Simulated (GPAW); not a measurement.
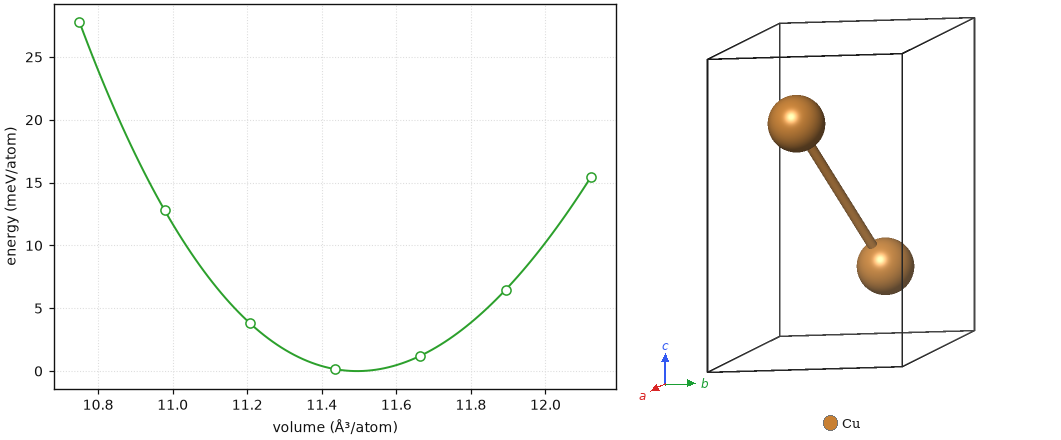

Plotted: energy against volume for Cu, space group P6_3/mmc (No. 194). The conventional cell is drawn beside the plot.

Structure:
```
Cu
1.0
     2.53410    0.00000    0.00000
    -1.26705    2.19459    0.00000
     0.00000    0.00000    4.11257
Cu
2
Direct
  0.66667 0.33333 0.75000
  0.33333 0.66667 0.25000
```

Computed with GPAW 26.7.0: PAW DFT in plane waves, on a grid or in atomic orbitals, no spin polarisation; energies at scaled volumes of the given cell, shape and fractions fixed, counted from the fit's minimum, third-order Birch-Murnaghan fit. Level: PBEsol.

```
         setting                                                value
          k mesh                                              12×12×7
     occupations                                          Fermi–Dirac
  smearing width                                              0.05 eV
      potentials  PAW data sets made by gpaw setup for the functional
     wave cutoff                                               600 eV
program settings                                             basis pw
```

From this curve and the settings, what does the calculation give for the pressure at the same points?

The pressure falls from 12.53 GPa at volume 10.75 Å³/atom to −7.69 GPa at 12.12 Å³/atom, and changes sign near 11.48 Å³/atom.

| volume (Å³/atom) | pressure (GPa) |
| --- | --- |
| 10.75 | 12.53 |
| 10.98 | 8.08 |
| 11.21 | 4.13 |
| 11.44 | 0.62 |
| 11.66 | −2.49 |
| 11.89 | −5.25 |
| 12.12 | −7.69 |

Keep in mind: the atomic fractions, and in a volume scan the shape, are frozen while scaling, which makes layered, chain and framework solids too stiff.

Run time: the PBEsol equation of state behind this (2 atoms in its input) took 4.2 min of wall time on one thread of Intel Xeon Platinum 8259CL (Skylake/Cascade Lake). The host was shared, so the time is rough.
